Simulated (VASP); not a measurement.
YB2: space group P6/mmm (No. 191), a = 3.304 Å, b = 3.304 Å, c = 3.846 Å, α = 90.00°, β = 90.00°, γ = 120.00°. Source: an entry of the Crystallography Open Database, as set up for an electronic-structure calculation. Forms under 0.4 % of the area are left out.

**Which faces does the BFDH rule predict for this crystal?**

The forms computed, by share of the surface:

| form | faces | d (Å) | share of area (%) |
| --- | --- | --- | --- |
| {100} | 6 | 2.862 | 59.8 |
| {001} | 2 | 3.847 | 40.2 |

Widths along a, b and c stand as 1.00 : 1.00 : 0.64.

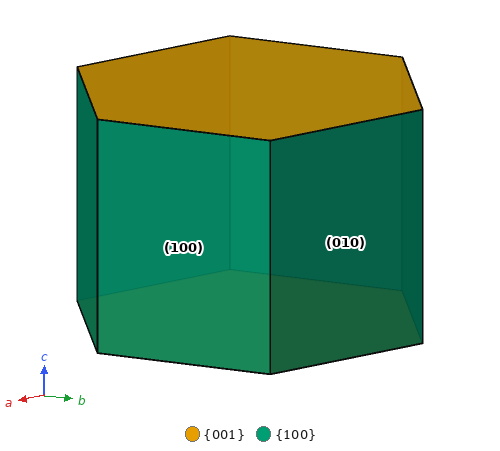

The computed shape, faces indexed. The rule is geometric and ignores bonding and growth conditions.

Run time: the PBE single point behind this (3 atoms in its input) took 60 s (wall time) on one MPI rank of AMD EPYC 7R43 (Zen 3). The command was `mpirun -np 1 vasp_std > vasp.out`. The host was shared with other jobs.
